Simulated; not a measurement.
# What a change does: single-point calculation on SnO2

System: SnO2 (6 atoms in the cell).
Method of run A: DFT PBE, scalar-relativistic, plane waves, PAW, no spin polarisation.

The structure derives from an entry of the Crystallography Open Database. Text and figures count atoms from 1; the logs count them from 0 in places.

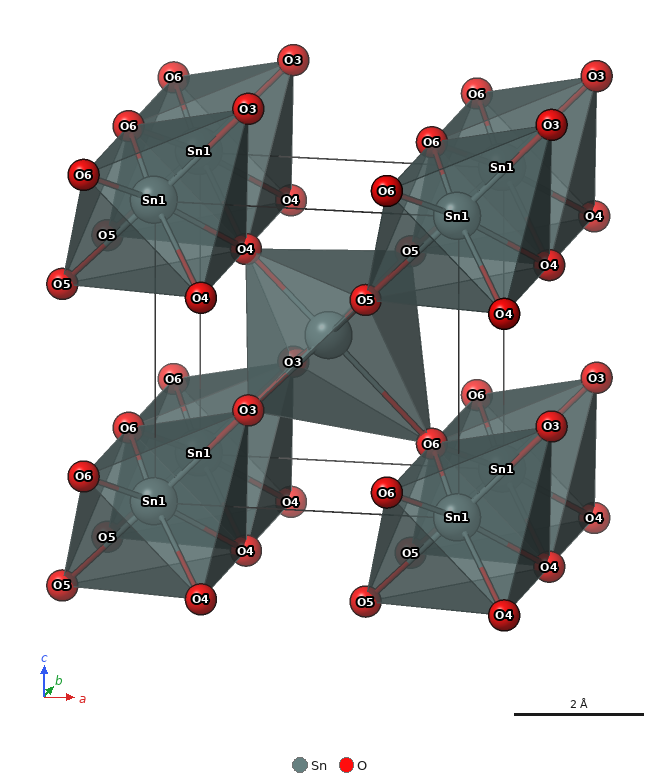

**Figure 1.** The input geometry (polyhedral view of the cell of the calculation, set on other vectors, seen slightly off an axis; polyhedra are completed across the faces of the cell; atoms are numbered from 1 in the order of the input). An atom can appear more than once, as a periodic image.

### Input, run A
```yaml
crystal:
  lattice:
    - [4.8277049961, 0.0, 0.0]
    - [0.0, 4.8277049961, 0.0]
    - [0.0, 0.0, 3.2379909406]
  atoms:
    - { symbol: Sn, position: [-0.0051167567, 0.0040917974, 0.0] }
    - { symbol: Sn, position: [0.4967343987, 0.5011071397, 0.5] }
    - { symbol: O, position: [0.3066050863, 0.3220311523, 0.0] }
    - { symbol: O, position: [0.2244927863, 0.7718913831, 0.5] }
    - { symbol: O, position: [0.6933949137, 0.7088209797, 0.0] }
    - { symbol: O, position: [0.8377029589, 0.1586812105, 0.5] }
basis:
  ecutwfc: 420
kpoints:
  mp_grid: { grid: [6, 6, 8] }
hamiltonian:
  xc: pbe
scf:
  occupations: { method: gaussian, width: 0.05 }
output:
  forces: true
  stress: true
  eigenvalues: true
```

Command:
```bash
dft run input.yaml --threads 2 --pin off --max-ram 5120MiB --backend cpu --events-out ev --progress --plain --runs-dir out
```

Hardware: 2 threads of AMD EPYC (Zen 3), 189 GiB of memory available, shared host.

### Output, shortened to warnings, some set-up lines, iterations and results (run A)
```
Basis set: ecut = 420 eV, 1495 PW (Γ), exchange–correlation on 72×72×48 points (8 copies of the dense FFT grid, shifted against one another)
Symmetry: 2 space group operations
k-points: 100 of 288 (time reversal used)
Initial density: superposition of atomic densities (neutral atoms: chi_scale 0, normalization atom), corrected by the library's trained network
[...]
SCF iter   1: F=—  HF=-14316.820740 eV  |F-HF|=—  |Δ(HF+E_count)|=         —  Δρ=1.71e-3  dr2=1.12e-3  ethr=1.77e-3  ⟨swp⟩=6.1  Hψ=14338  notcnv=0  defer=5
SCF iter   2: F=—  HF=-14316.823238 eV  |F-HF|=—  |Δ(HF+E_count)|=   2.50e-3  Δρ=8.53e-4  dr2=2.37e-4  ethr=2.15e-6  ⟨swp⟩=2.0  Hψ=6615  notcnv=0  defer=17
SCF iter   3: F=—  HF=-14316.823505 eV  |F-HF|=—  |Δ(HF+E_count)|=   2.66e-4  Δρ=4.09e-4  dr2=6.97e-5  ethr=4.56e-7  ⟨swp⟩=2.2  Hψ=4079  notcnv=0
SCF iter   4: F=—  HF=-14316.823559 eV  |F-HF|=—  |Δ(HF+E_count)|=   5.46e-5  Δρ=8.09e-5  dr2=4.86e-6  ethr=1.34e-7  ⟨swp⟩=2.0  Hψ=4227  notcnv=0
SCF iter   5: F=—  HF=-14316.823561 eV  |F-HF|=—  |Δ(HF+E_count)|=   1.81e-6  Δρ=5.64e-5  dr2=1.93e-6  ethr=9.35e-9  ⟨swp⟩=2.4  Hψ=4917  notcnv=0
SCF iter   6: F=—  HF=-14316.823561 eV  |F-HF|=—  |Δ(HF+E_count)|=   6.72e-8  Δρ=1.73e-5  dr2=1.61e-7  ethr=3.71e-9  ⟨swp⟩=2.0  Hψ=4308  notcnv=0
SCF iter   7: F=-14316.823561 eV  HF=-14316.823561 eV  |F-HF|=8.81e-9  |Δ(HF+E_count)|=   1.34e-7  Δρ=6.46e-6  dr2=2.38e-8  ethr=1.92e-10  ⟨swp⟩=7.8  Hψ=12778  notcnv=0
SCF 1 converged in 7 iterations: F = -14316.823561 eV  dr2 = 2.38e-8
SCF converged after 7 iterations
Free energy (F): -14316.823561 eV
Harris-Foulkes:  -14316.823561 eV  (|F-HF|=8.81e-9)
Internal energy: -14316.823561 eV  (E = F + TS)
E sigma→0 (E₀):  -14316.823561 eV
Fermi energy:    9.142089 eV
--- Per-component energies (eV) ---
  E_band       = -155.529174
  E_kinetic    = 1081.719548
  E_local      = -3025.209938  (includes V_loc(G=0)·N_el)
  E_nonlocal   = 134.765659
  E_hartree    = 1552.869793
  E_xc         = -1054.062474
  E_vxc        = -562.692142  (∫ρ·V_xc dr)
  E_paw        = -8928.933486  (= ΣΔE_a)
  E_vpaw       = -889.865495  (= ΣTr[D̂ρ^β])
  E_aug_tail   = 0.009835  (compensation charges beyond the density's cutoff)
  E_ewald      = -4077.982499
  E_smearing   = -0.000000  (= −TS)
  E_closure    = -0.000000  (closes the sum)
  Σ components = -14316.823561   (vs F -14316.823561, Δ=0.00e0)
--- Forces (eV/Å), atoms counted from 1 ---
  atom   1  Sn     3.20578254    -2.51166892     0.00000000
  atom   2  Sn     2.96625016    -1.61101704     0.00000000
  atom   3  O     -0.07597005    -1.45104276     0.00000000
  atom   4  O     -3.86582524     4.11358408     0.00000000
  atom   5  O      0.05247311    -1.19459818     0.00000000
  atom   6  O     -2.28269257     2.65473686     0.00000000
  max |Σ_I F_I| component: 1.79e-5 eV/Å
--- Stress (GPa, compression-positive) ---
        7.758444      -6.286451       0.000000
       -6.286451       7.684304       0.000000
        0.000000       0.000000       9.641733
  P = ⅓ Tr σ = 8.3615 GPa (83.615 kbar)
```

The input of run B differs as follows (lines with − go, lines with + come):
```diff
-    - { symbol: Sn, position: [-0.0051167567, 0.0040917974, 0.0] }
-    - { symbol: Sn, position: [0.4967343987, 0.5011071397, 0.5] }
-    - { symbol: O, position: [0.3066050863, 0.3220311523, 0.0] }
-    - { symbol: O, position: [0.2244927863, 0.7718913831, 0.5] }
-    - { symbol: O, position: [0.6933949137, 0.7088209797, 0.0] }
-    - { symbol: O, position: [0.8377029589, 0.1586812105, 0.5] }
+    - { symbol: Sn, position: [-0.0008527928, 0.0006819662, 0.0] }
+    - { symbol: Sn, position: [0.4994557331, 0.5001845233, 0.5] }
+    - { symbol: O, position: [0.3066050863, 0.3091760973, 0.0] }
+    - { symbol: O, position: [0.1985778925, 0.8008194691, 0.5] }
+    - { symbol: O, position: [0.6933949137, 0.6959659247, 0.0] }
+    - { symbol: O, position: [0.8117880651, 0.1876092965, 0.5] }
```

Predict how the results change.

With the same functional and potentials, run B lies 186.0 meV per atom lower. The pressure goes from 8.36 to 0.23 GPa. The largest force goes from 5.645 to 0.689 eV/Å. The SCF takes 6 iterations against 7.

### Output, shortened to warnings, some set-up lines, iterations and results (run B)
```
Basis set: ecut = 420 eV, 1495 PW (Γ), exchange–correlation on 72×72×48 points (8 copies of the dense FFT grid, shifted against one another)
Symmetry: 2 space group operations
k-points: 100 of 288 (time reversal used)
Initial density: superposition of atomic densities (neutral atoms: chi_scale 0, normalization atom), corrected by the library's trained network
[...]
SCF iter   1: F=—  HF=-14317.937111 eV  |F-HF|=—  |Δ(HF+E_count)|=         —  Δρ=1.30e-3  dr2=5.55e-4  ethr=1.77e-3  ⟨swp⟩=6.0  Hψ=14023  notcnv=0  defer=10
SCF iter   2: F=—  HF=-14317.939032 eV  |F-HF|=—  |Δ(HF+E_count)|=   1.92e-3  Δρ=6.28e-4  dr2=1.14e-4  ethr=1.07e-6  ⟨swp⟩=2.2  Hψ=6636  notcnv=0  defer=20
SCF iter   3: F=—  HF=-14317.939299 eV  |F-HF|=—  |Δ(HF+E_count)|=   2.67e-4  Δρ=2.60e-4  dr2=3.18e-5  ethr=2.18e-7  ⟨swp⟩=3.0  Hψ=6067  notcnv=0
SCF iter   4: F=—  HF=-14317.939297 eV  |F-HF|=—  |Δ(HF+E_count)|=   1.73e-6  Δρ=5.13e-5  dr2=1.72e-6  ethr=6.11e-8  ⟨swp⟩=2.0  Hψ=4309  notcnv=0
SCF iter   5: F=—  HF=-14317.939299 eV  |F-HF|=—  |Δ(HF+E_count)|=   1.60e-6  Δρ=4.01e-5  dr2=9.31e-7  ethr=3.32e-9  ⟨swp⟩=2.2  Hψ=5137  notcnv=0
SCF iter   6: F=-14317.939299 eV  HF=-14317.939299 eV  |F-HF|=8.63e-8  |Δ(HF+E_count)|=   3.84e-8  Δρ=1.06e-5  dr2=4.75e-8  ethr=1.92e-10  ⟨swp⟩=6.8  Hψ=14459  notcnv=0
SCF 1 converged in 6 iterations: F = -14317.939299 eV  dr2 = 4.75e-8
SCF converged after 6 iterations
Free energy (F): -14317.939299 eV
Harris-Foulkes:  -14317.939299 eV  (|F-HF|=8.63e-8)
Internal energy: -14317.939299 eV  (E = F + TS)
E sigma→0 (E₀):  -14317.939299 eV
Fermi energy:    9.083784 eV
--- Per-component energies (eV) ---
  E_band       = -154.783687
  E_kinetic    = 1078.093467
  E_local      = -2965.565775  (includes V_loc(G=0)·N_el)
  E_nonlocal   = 133.859522
  E_hartree    = 1524.879566
  E_xc         = -1053.262091
  E_vxc        = -561.682436  (∫ρ·V_xc dr)
  E_paw        = -8928.367240  (= ΣΔE_a)
  E_vpaw       = -889.267227  (= ΣTr[D̂ρ^β])
  E_aug_tail   = 0.009857  (compensation charges beyond the density's cutoff)
  E_ewald      = -4107.586605
  E_smearing   = -0.000000  (= −TS)
  E_closure    = 0.000000  (closes the sum)
  Σ components = -14317.939299   (vs F -14317.939299, Δ=0.00e0)
--- Forces (eV/Å), atoms counted from 1 ---
  atom   1  Sn     0.53844247    -0.43030281     0.00000000
  atom   2  Sn     0.34776526    -0.12064824     0.00000000
  atom   3  O     -0.00425604    -0.22516161     0.00000000
  atom   4  O     -0.45907530     0.50864810     0.00000000
  atom   5  O      0.00436512    -0.21294301     0.00000000
  atom   6  O     -0.42723270     0.48040070     0.00000000
  max |Σ_I F_I| component: 8.81e-6 eV/Å
--- Stress (GPa, compression-positive) ---
        0.202905      -0.167038       0.000000
       -0.167038       0.201423       0.000000
        0.000000       0.000000       0.278506
  P = ⅓ Tr σ = 0.2276 GPa (2.276 kbar)
```

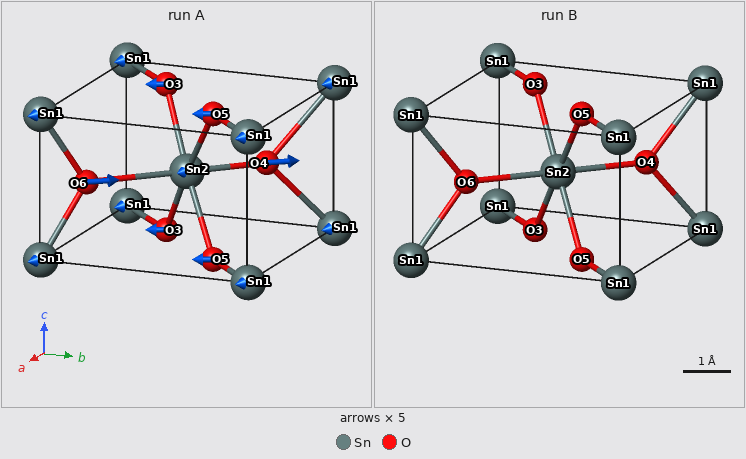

**Figure 2.** The two input geometries at one scale (ball-and-stick view of the cell of the calculation, seen slightly off an axis). The blue arrows on the first give the shifts of the atoms relative to the cell, with their mean removed, magnified 5 times. The largest moves, 0.15 Å, are those of O4 and O6. By element the largest moves are O 0.15 Å, Sn 0.07 Å. (The mean shift of all atoms is removed.) The cell stays as it was. Among the contacts that change: Sn2–O6 2.333 → 2.133 Å, Sn2–O4 1.854 → 2.053 Å, Sn1–O4 2.260 → 2.116 Å, Sn1–O6 1.938 → 2.062 Å.

### The two runs side by side

| quantity | run A | run B |
| --- | --- | --- |
| outcome | converged | converged |
| free energy per atom (eV) | −2386.1373 | −2386.3232 |
| gap on the mesh (eV) | 0.65 | 0.68 |
| pressure (GPa) | 8.36 | 0.23 |
| largest force (eV/Å) | 5.645 | 0.689 |
| SCF iterations | 7 | 6 |
| irreducible k-points | 100 | 100 |
| plane waves at Γ | 1495 | 1495 |
| wall time (shared host) | 20 s | 21 s |

For run A: The cell is under a pressure of 8.4 GPa at this level, so it is not at its volume of zero pressure.
